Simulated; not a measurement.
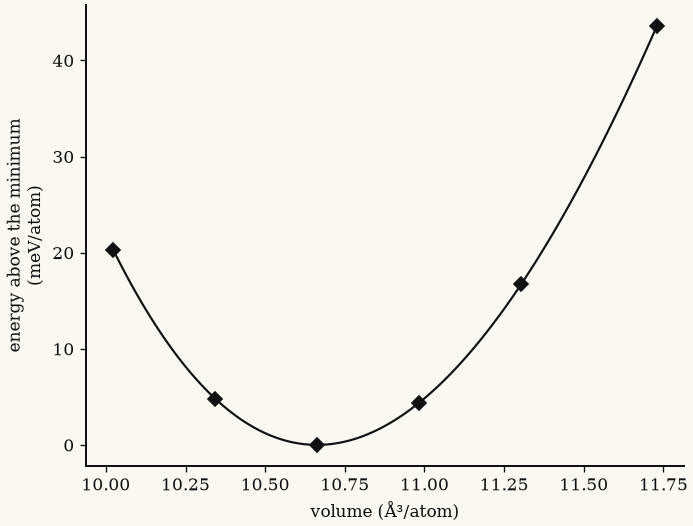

The picture above shows the energy above the minimum against volume.

Method: third-order Birch-Murnaghan fit to density functional energies at scaled volumes of the given relaxed cell, shape and atoms relaxed at each volume (as far as symmetry leaves them free); energies count from the fitted minimum; plane waves with PAW datasets, Γ-centred k mesh. Level: PBEsol, no spin polarisation.

**For which of these solids was it computed?**
A. Pb, P6_3/mmc (No. 194)
B. CuO, Cccm (No. 66)
C. AlNi₃, Fm-3m (No. 225)

B, CuO: energy above the minimum from 0.0 meV/atom to 43.6 meV/atom, V0 10.66 Å³/atom, B0 153 GPa. The others give: Pb, energy above the minimum from 0.0 meV/atom to 17.6 meV/atom, V0 29.89 Å³/atom, B0 47.1 GPa; AlNi₃, energy above the minimum from 0.0 meV/atom to 124.8 meV/atom, V0 10.96 Å³/atom, B0 201 GPa.

For AlNi₃, limits of the calculation: no spin polarisation, a magnetic state may lie lower.

For CuO, limits of the calculation: no spin polarisation, a magnetic state may lie lower.

Run times: 19 of the runs behind this (inputs of 2 to 4 atoms) took 3 s to 2.9 min of wall time each (median 14 s), on one thread of various AMD EPYC and Intel Xeon processors. The hosts were shared, and the program was a development build.
